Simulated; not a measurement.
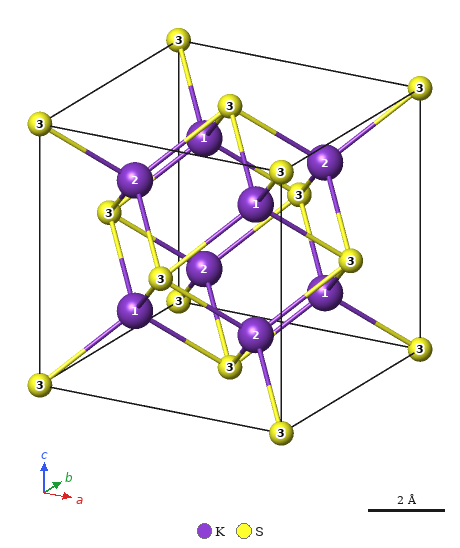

The starting point is a crystal of K$_{2}$S (built on the measured structure type) at its r2SCAN-relaxed geometry. Style: ball-and-stick. Shown: the conventional cell (4 times the calculation's cell), from a free direction. Lengths and directions refer to the drawn axes.

Computed with DFT, r2SCAN, plane waves, PAW. Settings: plane-wave cutoff 500 eV; k-point mesh 6 × 6 × 6; occupations fixed; no spin polarisation.

The variant: The cell is strained by −2.0 % along a and none across it (volume −2.0 %). The atoms were relaxed with r2SCAN under that strain, and this is a single point on that geometry.

**Predict the response.**

Near-neighbour distances before and after: K–S 3.207 → 3.185 Å. The space group (tolerance 0.01 Å) goes from Fm-3m (No. 225) to I4/mmm (No. 139). Energy change: +1.5 meV per atom. Pressure: 0.0 GPa before, 0.4 GPa after. The principal stresses (compression positive) are 0.7 GPa along a and 0.3 GPa across it. All forces vanish by symmetry.

The changed structure in the same view:

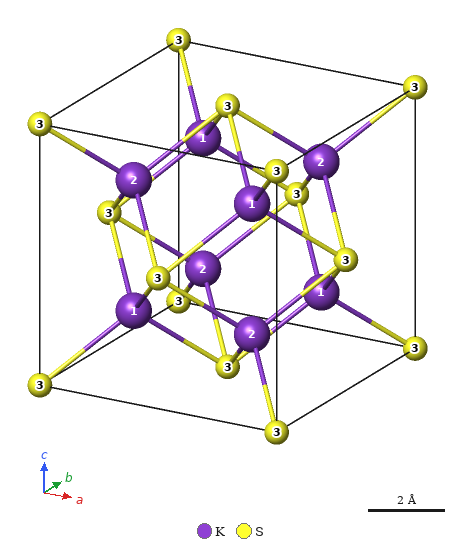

Timing: of two timed runs behind this (r2SCAN single point; inputs of 3 atoms), the shorter took 1.8 s of wall time and the longer 2.6 s, on 4 threads of Intel Xeon Platinum 8488C (Sapphire Rapids). The hosts were shared, so the times are rough. The program was a development build.
